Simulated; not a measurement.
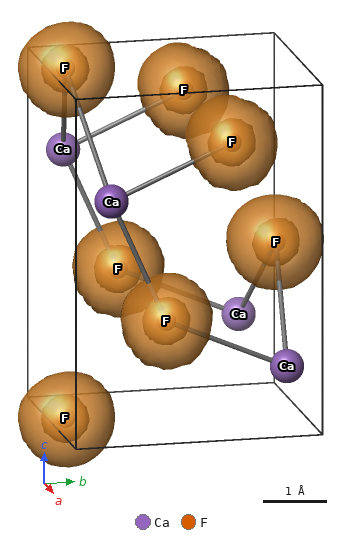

Figure. CaF2. Isosurface of the electron localisation function at 0.75 (orange), seen slightly off an axis. Core shells and regions of very low density are left out. Sticks mark near contacts.

Space group P1; a structure from a database of computed crystals, not necessarily the ambient phase; changed on purpose from its base cell (atom 3 (F) moved +0.250 A towards its neighbour atom 2 (Ca) at 2.331 A); not relaxed (largest force 1.7 eV/Å).

These are results of an electronic-structure code, DFT LDA, scalar-relativistic, plane waves, PAW, not measurements.

Core electrons are frozen (PAW), and the valence fields are smoothed inside the atomic spheres.

**Identify the bonds, lone pairs and shells in this picture.**

At this value the surface marks out four regions wrapped around F (the valence shell of each), counted in one cell of 6 atoms. Any copies at cell faces, edges or corners count once. Profiles from the grid: Ca–F (2.08 Å): the ELF peaks at about 0.80 in the valence shell of F, 0.6 Å from its nucleus, and drops to about 0.10 between the two atoms; a closed-shell, largely ionic contact. Ca–F (2.16 Å): the ELF peaks at about 0.80 in the valence shell of F, 0.6 Å from its nucleus, and drops to about 0.10 between the two atoms; a closed-shell, largely ionic contact.

**Does the calculation make it a metal, or give it a gap?**

It is gapped, with a Kohn–Sham gap of 6.2 eV at the computed k-points (the band edges may lie off the mesh, which would make the gap smaller).

Cost: the LDA single point behind this (6 atoms in its input) needed 45 s on one thread of Intel Xeon at 2.5 GHz (Skylake/Cascade Lake), with a peak memory of 0.44 GiB. Launch command: `dft run input.yaml --threads 1 --pin off --max-ram 2560MiB --backend cpu --events-out ev --progress --plain --runs-dir out`. The host was shared, so the time is rough. The program was a development build.
